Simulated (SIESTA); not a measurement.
System: SnS₂ (space group P6_3mc).

Calculation (SIESTA 5.4.2): DFT in numerical atomic orbitals with pseudopotentials, no spin polarisation; energies at scaled volumes of the given cell, shape and fractions fixed, counted from the fit's minimum, third-order Birch-Murnaghan fit. All runs: no spin polarisation.

occupations Fermi–Dirac; smearing width 0.05 eV; potentials PseudoDojo 0.4 standard, converted to PSML, two zetas on semicore shells.

Settings that differ: PBEsol: k mesh 8×8×3; LDA: k mesh 6×6×2.

What does the calculation give for the energy against volume, with one curve for each functional? The cases: PBEsol; LDA.

The fitted equilibrium volumes, smallest first, are LDA 23.793, PBEsol 24.351 Å³/atom. The fitted bulk moduli, smallest first, are PBEsol 72.5, LDA 77.0 GPa.

PBEsol:
| volume (Å³/atom) | energy (meV/atom) |
| --- | --- |
| 22.62 | 32.08 |
| 23.10 | 16.07 |
| 23.58 | 5.82 |
| 24.06 | 0.79 |
| 24.55 | 0.33 |
| 25.03 | 4.03 |
| 25.51 | 11.35 |

LDA:
| volume (Å³/atom) | energy (meV/atom) |
| --- | --- |
| 22.62 | 15.32 |
| 23.10 | 5.12 |
| 23.58 | 0.45 |
| 24.06 | 0.73 |
| 24.55 | 5.38 |
| 25.03 | 13.94 |
| 25.51 | 25.96 |

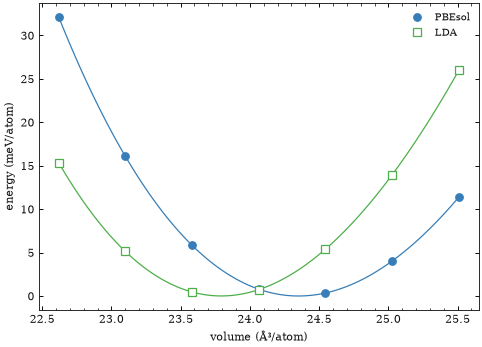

Caveats: mulliken charges of long orbitals; the atomic fractions, and in a volume scan the shape, are frozen while scaling, which makes layered, chain and framework solids too stiff.

Wall-clock times with 6 atoms in the input: PBEsol single point (7 runs), 90 s to 1.7 min each; LDA single point (7 runs), 2 to 2.3 min each; PBEsol equation of state, 11 min; LDA equation of state, 15 min. They ran on one thread of Intel Xeon Platinum 8259CL (Skylake/Cascade Lake) or Intel Xeon at 2.5 GHz (Skylake/Cascade Lake). The times give a sense of scale, and aren't a controlled comparison. The hosts were shared with other jobs, which can slow a run.
